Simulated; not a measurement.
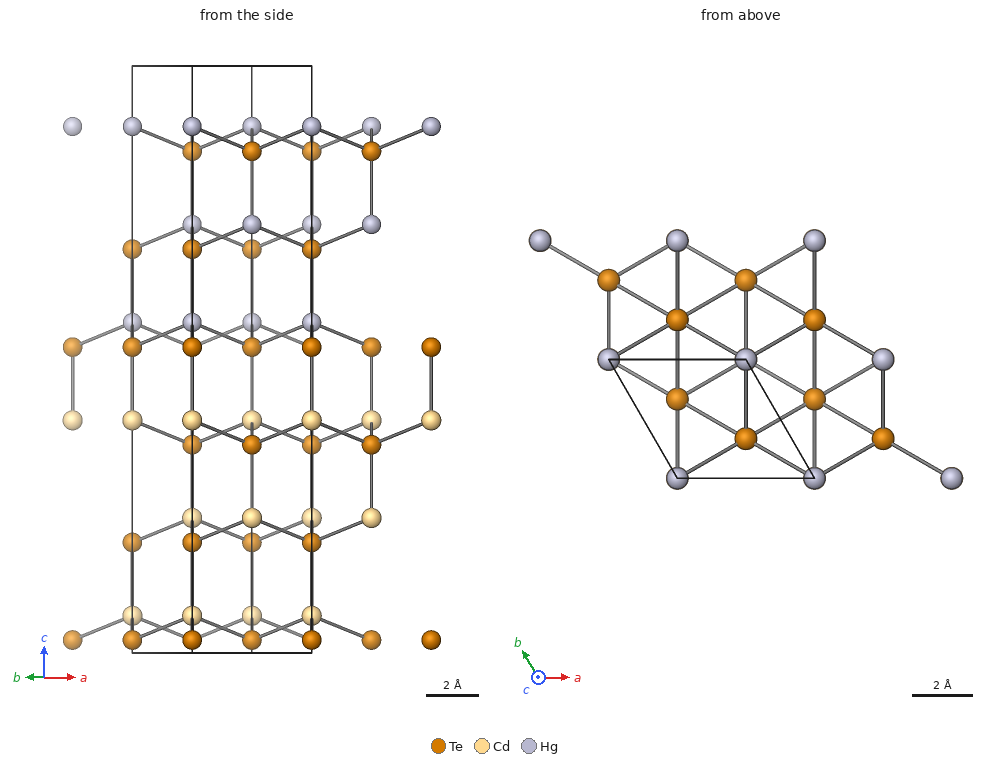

A ball-and-stick picture of a periodic stack of two materials, seen from the side and from above; the box is the simulation cell in a reduced setting, and 2×2 cells are drawn in the plane (a layer on the cell's face shows at both ends).

**What are the two materials, and along which planes are they stacked?**

CdTe (1 1 1) (F-43m, 6 atoms) and HgTe (1 1 1) (F-43m, 6 atoms).

**Give the in-plane cell and the period of the stack.**

The in-plane vectors are 4.64 and 4.64 Å long, those of CdTe, to which HgTe is strained; the stack repeats after 22.8 Å.

The atoms and the stacking vector were relaxed with the program, DFT r2SCAN, scalar-relativistic, plane waves, PAW, the in-plane cell held. The two parents, named as they started, are listed structures, not always the stable forms, and thin layers can change their stacking on relaxation.

The r2SCAN cell relaxation behind this (12 atoms in its input) needed 14 min of wall time on 4 threads of Arm Neoverse V1, with a peak memory of 3.9 GiB. The host was shared, and the program was a development build.
